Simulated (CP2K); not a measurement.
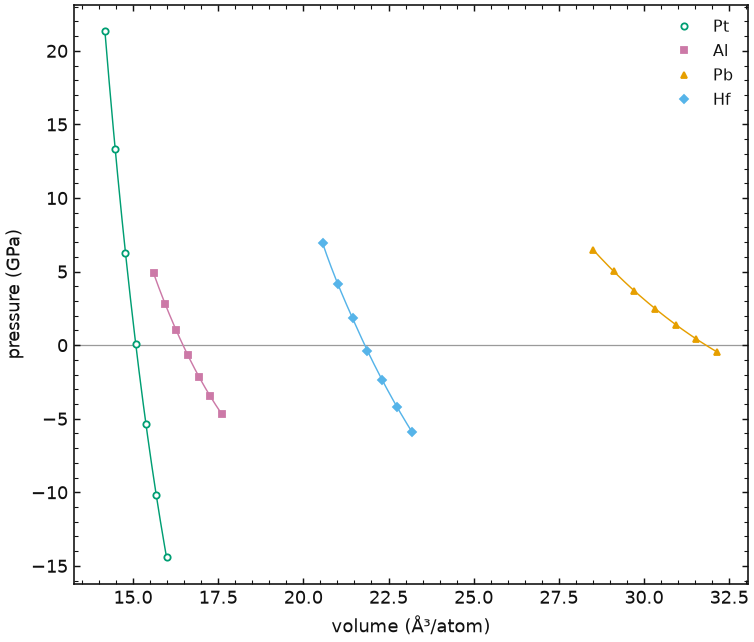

Pressure against volume, with one curve for each element, for Al, Hf, Pb and Pt (all in space group Fm-3m (No. 225)).

Settings that differ: Pt: k mesh 12×12×12, smearing width 0.1 eV; Al: k mesh 11×11×11, smearing width 0.05 eV; Pb: k mesh 9×9×9, smearing width 0.05 eV; Hf: k mesh 10×10×10, smearing width 0.1 eV.

The fitted equilibrium volumes, smallest first, are Pt 15.084, Al 16.467, Hf 21.797, Pb 31.815 Å³/atom. The fitted bulk moduli, smallest first, are Pb 46.8, Al 80.9, Hf 107.0, Pt 290.8 GPa. For Pt, the pressure falls from 21.35 GPa at volume 14.18 Å³/atom to −14.42 GPa at 15.98 Å³/atom, and changes sign near 15.08 Å³/atom. For Al, the pressure falls from 4.87 GPa at volume 15.61 Å³/atom to −4.66 GPa at 17.60 Å³/atom, and changes sign near 16.47 Å³/atom. For Pb, the pressure falls from 6.49 GPa at volume 28.50 Å³/atom to −0.46 GPa at 32.14 Å³/atom, and changes sign near 31.82 Å³/atom.

Calculation (CP2K 2026.2): DFT in Gaussian orbitals with a plane-wave density, no spin polarisation; energies at scaled volumes of the given cell, shape and fractions fixed, counted from the fit's minimum, third-order Birch-Murnaghan fit. Level: PBEsol.

- occupations: Fermi–Dirac
- potentials: GTH PBE with UZH TZVP basis
- density cutoff: 6123 eV

Keep in mind: spin-orbit coupling left out, heavy elements (Pt, Pb).

Cost: 4 timed runs behind this (PBEsol equation of state) took 64 s to 6.5 min of wall time each, on 1 to 2 threads of Arm Neoverse V1 or Arm Neoverse V2. The hosts were shared with other jobs.
